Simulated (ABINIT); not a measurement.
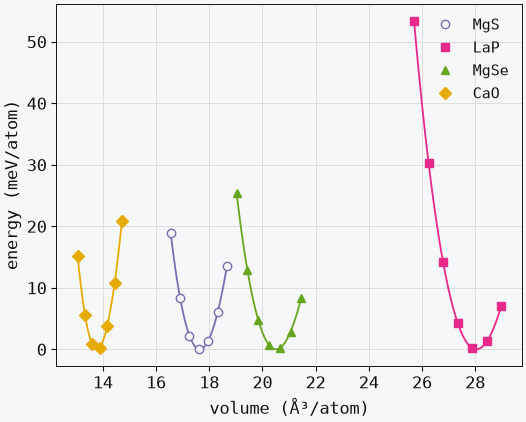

The picture above shows the energy against volume, with one curve for each compound, for CaO, LaP, MgS and MgSe (all in space group Fm-3m (No. 225)).

Calculation (ABINIT 10.8.3): plane-wave DFT, no spin polarisation; energies at scaled volumes of the given cell, shape and fractions fixed, counted from the fit's minimum, third-order Birch-Murnaghan fit. Level: r2SCAN.

```json
{"setting": "occupations", "value": "Fermi–Dirac"}
{"setting": "smearing width", "value": "0.05 eV"}
{"setting": "potentials", "value": "JTH PAW PBE v2.0"}
```

Settings that differ: MgS: wave cutoff 653 eV, k mesh 9×9×9; LaP: wave cutoff 653 eV, k mesh 8×8×8; MgSe: wave cutoff 626 eV, k mesh 8×8×8; CaO: wave cutoff 762 eV, k mesh 6×6×6.

Q: Order the curves by fitted equilibrium volume, smallest first.

A: CaO 13.775, MgS 17.645, MgSe 20.510, LaP 28.040 Å³/atom.

Q: Order the curves by fitted bulk modulus, smallest first.

A: MgSe 66.3, LaP 76.0, MgS 80.5, CaO 116.7 GPa.

Limits of the calculation: pressures at fixed basis lie under the slope of the energies.

Cost: 4 timed runs behind this (r2SCAN equation of state; inputs of 2 atoms) took 74 s to 6.5 min of wall time each, on 1 to 4 threads or MPI ranks of various AMD EPYC, Arm Neoverse and Intel Xeon processors. Launch command of the longest: `abinit run.abi > log 2>&1`. The hosts were shared with other jobs, which can slow a run.
